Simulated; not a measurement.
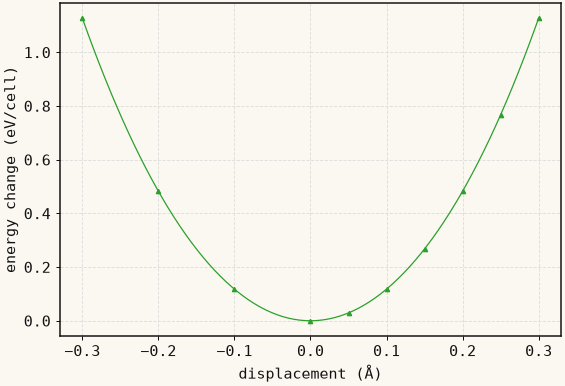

The figure shows the energy change against displacement.

Calculation: one atom of a crystal moved along a line, all else fixed, by plane-wave density functional theory with PAW datasets, free energies less that of the undisturbed cell, pressure positive in compression; scalar-relativistic. Level: r2SCAN, no spin polarisation.

For which of these solids was it computed?
A. HfO₂, Fm-3m (No. 225), 10.8 Å³/atom, direction [-0.70711, 0.70711, 0.0], moved atom 1
B. SiO₂, P4_2/mnm (No. 136), 7.8 Å³/atom, direction [0.0, 0.0, 1.0], moved atom 1
C. C, R-3m (No. 166), 5.6 Å³/atom, direction [0.0, 0.0, 1.0], moved atom 7

B, SiO₂: energy change from 0.00 eV/cell to 1.13 eV/cell. The others give: HfO₂, energy change from 0.0000 eV/cell to 0.8144 eV/cell; C, energy change from 0.0 eV/cell to 16.6 eV/cell.

For C, limits of the calculation: atoms far too close at some points of the scan; gap closes along the scan on a mesh chosen for the insulator.

Cost: 21 of the runs behind this (r2SCAN single point; inputs of 6 to 12 atoms) needed 4.7 s to 2.9 min of wall time each (median 15 s), on 1 to 2 threads of various AMD EPYC and Intel Xeon processors. The hosts were shared, and the program was a development build.
